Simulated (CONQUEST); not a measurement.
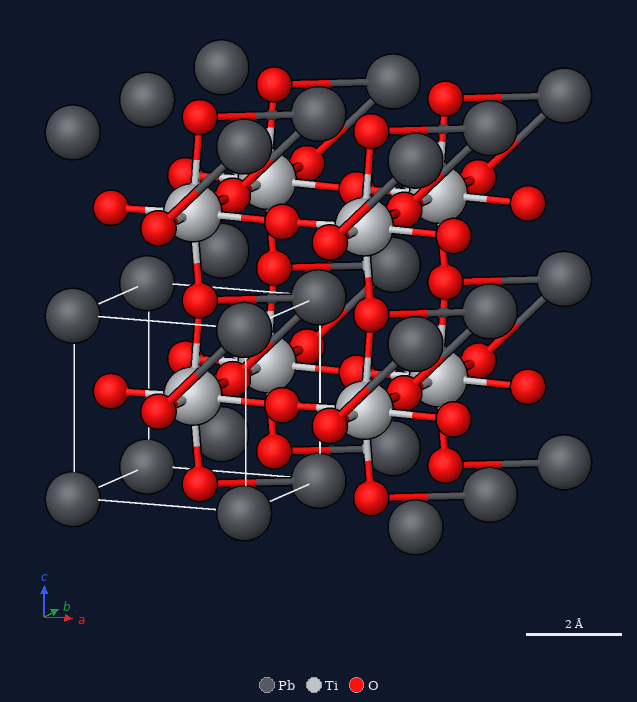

Fig. 1: The starting structure (ball-and-stick view of the cell of the calculation, repeated 2 × 2 × 2, seen slightly off an axis).

**Run report: TiPbO3, geometry relaxation (part 1 of 2)**

System: TiPbO3 (P1, 5 atoms in the cell).
Method: Kohn-Sham DFT of a periodic cell, OLYP, PseudoDojo NC PBE, spin-polarised (CONQUEST 1.3).

The structure derives from a Materials Project entry. The run did not end well. It belongs to a series of runs on one base structure; here: atoms moved at random by about 0.1 A.

## Log
```
Simulation cell dimensions:     7.5004 a0 x     7.5004 a0 x     7.5004 a0

      Atomic coordinates (a0)
         Atom         X         Y         Z  Species
            1    7.4296    0.0140    7.4420        1
            2    3.5491    3.7748    3.7687        2
            3    3.7851    3.9445    0.1617        3
            4    0.0166    3.6640    3.7184        3
            5    3.7329    7.3899    3.8333        3

WARNING: matrix size is a prime number      53

WARNING: prime: set block_size_c = block_size_r = 1

         Monkhorst-Pack mesh:   4 x   4 x   4 gamma-centred
        This calculation includes non-local pseudopotentials,
         with a maximum core radius of      8.22691935

    Job title: TiPbO3
    Job to be run: SQNM atomic relaxation

    Ground state search:
      Support functions represented with PAO basis
      1:1 PAO to SF mapping
      Spin-polarised electrons; population difference free
      Solving for the K matrix using diagonalisation
      Using Fermi-Dirac smearing

    Integration grid size:     48 x   48 x   48

    Integration grid spacing:  0.156 a0 x 0.156 a0 x 0.156 a0

    Number of species:  3
    --------------------------------------------------------
    |   #  mass (au)  Charge (e)  SF Rad (a0)  NSF  Label  |
    --------------------------------------------------------
    |   1    207.200      14.000        7.813   13  Pb     |
    |   2     47.880      12.000        8.438   16  Ti     |
    |   3     16.000       6.000        5.157    8  O      |
    --------------------------------------------------------
          SCF tolerance:                 0.00000010
          SCF iterations:               100

    LibXC version:  6. 2. 2
    Using the GGA functional Handy & Cohen OPTX 01
    Using the GGA functional Lee, Yang & Parr
    Minimum blocs/proc is     1728. Maximum blocs/proc is     1728
    set_atom_dens: In set_atomic_density, electrons (spin=1):      22.500000000000
    set_atom_dens: In set_atomic_density, electrons (spin=2):      21.500000000000

    Screened ion int: energy:    -138.364443905609 Ha

    sqnm: starting SQNM atomic relaxation
    sqnm: Tolerance:   0.0010 Ha/a0 Maximum steps:   30
          Harris-Foulkes Energy            :      -180.142688693692008 Ha
          Harris-Foulkes Energy            :      -179.908569988033776 Ha
          Free Energy (E-TS)               :      -179.908725162381955 Ha
          Harris-Foulkes Energy            :      -179.894862478533099 Ha
          Harris-Foulkes Energy            :      -179.892202155106901 Ha
          Harris-Foulkes Energy            :      -179.893111853654432 Ha
          Harris-Foulkes Energy            :      -179.892904006606557 Ha
          Harris-Foulkes Energy            :      -179.892929442824538 Ha
          Harris-Foulkes Energy            :      -179.892893079155272 Ha
          Harris-Foulkes Energy            :      -179.892890211277631 Ha
          Harris-Foulkes Energy            :      -179.892883657343248 Ha
          Harris-Foulkes Energy            :      -179.892883681840203 Ha
          Harris-Foulkes Energy            :      -179.892883690338522 Ha
          Harris-Foulkes Energy            :      -179.892883691502618 Ha
          Harris-Foulkes Energy            :      -179.892883691324641 Ha
          Harris-Foulkes Energy            :      -179.892883691296788 Ha
      PulayMixSC: Reached SCF tolerance of  0.81979E-07 after     15 iterations
      | Number of electrons (u/d)=        21.999998       22.000019
      |* Harris-Foulkes energy   =      -179.892883691296788 Ha
      |* DFT total energy        =      -179.892883691293548 Ha

      force: Forces on atoms (Ha/a0)
      force:  Atom   X              Y              Z
      force:     1  -0.0055637964  -0.0019621514   0.0024020280
      force:     2   0.0033211820   0.0029475852  -0.0066859701
      force:     3  -0.0004523521  -0.0124749081  -0.0112575727
      force:     4   0.0007385153  -0.0029005486   0.0095175549
      force:     5   0.0017219413   0.0134087062   0.0061090485

      force: Maximum force :        0.01340871(Ha/a0) on atom         5 in y direction
      force: Force Residual:        0.01189268 Ha/a0
      force: Total stress:         -2.06007392     0.21675028    -0.01808435 GPa
                             0.21675028    -1.40695851    -0.18326725
                            -0.01808435    -0.18326725    -1.51790001
      force: Average pressure:      1.66164415 GPa

      get_E_and_F: Change in energy during last step of electronic optimisation:  0.27853E-10

    GeomOpt - Iter:    0 MaxF:   0.01340871 Ha/a0 E:    -179.89288369 Ha dE:     0.00000000 Ha

      back_lm: Initial energy is      -179.892884 Ha
          Harris-Foulkes Energy            :      -179.893554292325348 Ha
          Harris-Foulkes Energy            :      -179.893548023085401 Ha
          Harris-Foulkes Energy            :      -179.893546662977542 Ha
          Harris-Foulkes Energy            :      -179.893546348777278 Ha
          Harris-Foulkes Energy            :      -179.893546334736186 Ha
          Harris-Foulkes Energy            :      -179.893546334556675 Ha
          Harris-Foulkes Energy            :      -179.893546334493635 Ha
      PulayMixSC: Reached SCF tolerance of  0.86619E-07 after      7 iterations
      | Number of electrons (u/d)=        22.000009       22.000009
      |* Harris-Foulkes energy   =      -179.893546334493635 Ha
      |* DFT total energy        =      -179.893546334491845 Ha
      get_E_and_F: Change in energy during last step of electronic optimisation:  0.63039E-10

      force: Forces on atoms (Ha/a0)
      force:  Atom   X              Y              Z
      force:     1   0.0120058121   0.0101647935   0.0254268148
      force:     2   0.1413876763  -0.0805293194   0.0875805999
      force:     3   0.0395766875   0.0588341233  -0.1242924479
      force:     4  -0.2795445363  -0.0007562383  -0.0596257996
      force:     5   0.0308026639   0.1082136065  -0.0395269584

      force: Maximum force :        0.27954454(Ha/a0) on atom         4 in x direction
      force: Force Residual:        0.17403362 Ha/a0
      force: Total stress:      -4255.72974036    -0.51033490    -0.13601440 GPa
                            -0.40357782 -4254.23800226    -0.38568802
                             0.91071051     0.32135019 -4252.29852068
      force: Average pressure:   4254.08875443 GPa

      back_lm: Exit after    1 iterations with energy      -179.893546 Ha

      Simulation cell dimensions:     7.5004 a0 x     7.5004 a0 x     7.5004 a0

      Atomic coordinates (a0)
         Atom         X         Y         Z  Species
            1    7.4240    0.0120    7.4444        1
            2    3.5524    3.7777    3.7620        2
            3    3.7847    3.9320    0.1504        3
            4    0.0174    3.6611    3.7279        3
            5    3.7347    7.4033    3.8394        3
    sqnm: search direction has magnitude          0.17356686

    GeomOpt - Iter:    1 MaxF:   0.27954454 Ha/a0 E:    -179.89354633 Ha dE:    -0.00066264 Ha

    Force Residual:              0.17403362 Ha/a0
    Maximum force:               0.27954454 Ha/a0
    Force tolerance:             0.00100000 Ha/a0
    Energy change:              -0.00066264 Ha
      single_step: initial energy is      -179.893546 Ha
          Harris-Foulkes Energy            :      -179.891133533715163 Ha
          Harris-Foulkes Energy            :      -179.889684482413401 Ha
          Harris-Foulkes Energy            :      -179.889366059075087 Ha
          Harris-Foulkes Energy            :      -179.889256273757269 Ha
          Harris-Foulkes Energy            :      -179.889250389732752 Ha
          Harris-Foulkes Energy            :      -179.889248058834539 Ha
          Harris-Foulkes Energy            :      -179.889247944146291 Ha
          Harris-Foulkes Energy            :      -179.889247944237013 Ha
          Harris-Foulkes Energy            :      -179.889247926519829 Ha
          Harris-Foulkes Energy            :      -179.889247926380193 Ha
          Harris-Foulkes Energy            :      -179.889247926382723 Ha
      PulayMixSC: Reached SCF tolerance of  0.65298E-07 after     11 iterations
      | Number of electrons (u/d)=        22.000007       22.000007
      |* Harris-Foulkes energy   =      -179.889247926382723 Ha
      |* DFT total energy        =      -179.889247926378403 Ha
      get_E_and_F: Change in energy during last step of electronic optimisation: -0.25295E-11
      back_lm: Initial energy is      -179.893546 Ha
          Harris-Foulkes Energy            :      -179.891593650220784 Ha
          Harris-Foulkes Energy            :      -179.890130746337235 Ha
          Harris-Foulkes Energy            :      -179.889810056033042 Ha
          Harris-Foulkes Energy            :      -179.889700516919220 Ha
          Harris-Foulkes Energy            :      -179.889694575888399 Ha
          Harris-Foulkes Energy            :      -179.889692299180922 Ha
          Harris-Foulkes Energy            :      -179.889692189167619 Ha
          Harris-Foulkes Energy            :      -179.889692187872782 Ha
          Harris-Foulkes Energy            :      -179.889692170849855 Ha
          Harris-Foulkes Energy            :      -179.889692170721190 Ha
          Harris-Foulkes Energy            :      -179.889692170723720 Ha
      PulayMixSC: Reached SCF tolerance of  0.61509E-07 after     11 iterations
      | Number of electrons (u/d)=        22.000007       22.000007
      |* Harris-Foulkes energy   =      -179.889692170723720 Ha
      |* DFT total energy        =      -179.889692170719485 Ha
      get_E_and_F: Change in energy during last step of electronic optimisation: -0.25295E-11
          Harris-Foulkes Energy            :      -179.892900092049246 Ha
          Harris-Foulkes Energy            :      -179.892365594005526 Ha
          Harris-Foulkes Energy            :      -179.892242306637115 Ha
          Harris-Foulkes Energy            :      -179.892207580645731 Ha
          Harris-Foulkes Energy            :      -179.892205795081793 Ha
          Harris-Foulkes Energy            :      -179.892205120540780 Ha
          Harris-Foulkes Energy            :      -179.892205070334683 Ha
          Harris-Foulkes Energy            :      -179.892205072981596 Ha
          Harris-Foulkes Energy            :      -179.892205065151643 Ha
          Harris-Foulkes Energy            :      -179.892205065127371 Ha
      PulayMixSC: Reached SCF tolerance of  0.56247E-07 after     10 iterations
      | Number of electrons (u/d)=        22.000009       22.000009
      |* Harris-Foulkes energy   =      -179.892205065127371 Ha
      |* DFT total energy        =      -179.892205065123221 Ha
      get_E_and_F: Change in energy during last step of electronic optimisation:  0.24272E-10
          Harris-Foulkes Energy            :      -179.893352408156858 Ha
          Harris-Foulkes Energy            :      -179.893197914169008 Ha
          Harris-Foulkes Energy            :      -179.893160377318253 Ha
          Harris-Foulkes Energy            :      -179.893150566871356 Ha
          Harris-Foulkes Energy            :      -179.893150052353690 Ha
          Harris-Foulkes Energy            :      -179.893149879840280 Ha
          Harris-Foulkes Energy            :      -179.893149864625059 Ha
          Harris-Foulkes Energy            :      -179.893149864613974 Ha
          Harris-Foulkes Energy            :      -179.893149863723039 Ha
      PulayMixSC: Reached SCF tolerance of  0.61295E-07 after      9 iterations
      | Number of electrons (u/d)=        22.000010       22.000010
      |* Harris-Foulkes energy   =      -179.893149863723039 Ha
      |* DFT total energy        =      -179.893149863714967 Ha
      get_E_and_F: Change in energy during last step of electronic optimisation:  0.89094E-09
          Harris-Foulkes Energy            :      -179.893514009556981 Ha
          Harris-Foulkes Energy            :      -179.893473210475463 Ha
          Harris-Foulkes Energy            :      -179.893463064157118 Ha
          Harris-Foulkes Energy            :      -179.893460483885320 Ha
```

Command: `OMP_NUM_THREADS=1 Conquest`.
